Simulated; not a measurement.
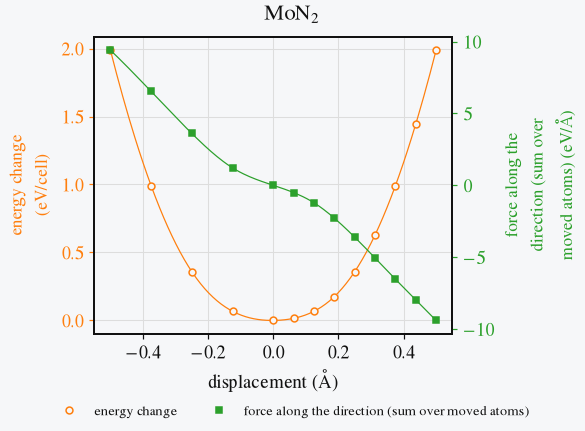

**Figure.** Energy change and force along the direction (sum over moved atoms) against displacement for MoN₂, space group P4/mbm (No. 127).

The points at displacement −0.375, −0.125, 0.25 and 0.5 follow from computed ones by symmetry.

The energy rises on both sides of the starting structure, which is therefore the lowest of these points. The energy change is 1.99 eV/cell at displacement −0.5000 Å and 1.99 eV/cell at 0.5000 Å; the lowest computed point is at displacement 0.0000 Å (0.00 eV/cell), and no other minimum shows. The force along the direction (sum over moved atoms) falls from 9.4 eV/Å at displacement −0.5000 Å to −9.4 eV/Å at 0.5000 Å, and changes sign near 0.00 Å.

Method: all atoms of one element of a crystal moved along a line, all else fixed, by plane-wave density functional theory with PAW datasets, free energies less that of the undisturbed cell; scalar-relativistic. Level: PBE, no spin polarisation.

- wave cutoff: 420 eV
- k mesh: 12×12×18
- occupations: Gaussian
- smearing width: 0.15 eV
- k shift: (0, 0, 0) (mesh steps)
- start: relaxed
- moved element: N
- direction: (0, 0, 1) (Cartesian unit vector)

Structure:
```xyz
6
Lattice="4.3331 0.0000 0.0000 0.0000 4.3331 0.0000 0.0000 0.0000 2.7519" Properties=species:S:1:pos:R:3 pbc="T T T"
Mo    2.1665    2.1665    0.0000
Mo    0.0000    0.0000    0.0000
N     3.8473    1.6808    1.3759
N     0.4857    2.6523    1.3759
N     1.6808    0.4857    1.3759
N     2.6523    3.8473    1.3759
```

Run times: 9 of the runs behind this (PBE single point; inputs of 6 atoms) took 15 to 23 s of wall time each (median 17 s), on one thread of Intel Xeon 6975P-C (Granite Rapids). Launch command: `dft run input.yaml --threads 1 --pin off --max-ram 2560MiB --backend cpu --events-out ev --progress --plain --runs-dir out`. The hosts were shared, and the program was a development build.
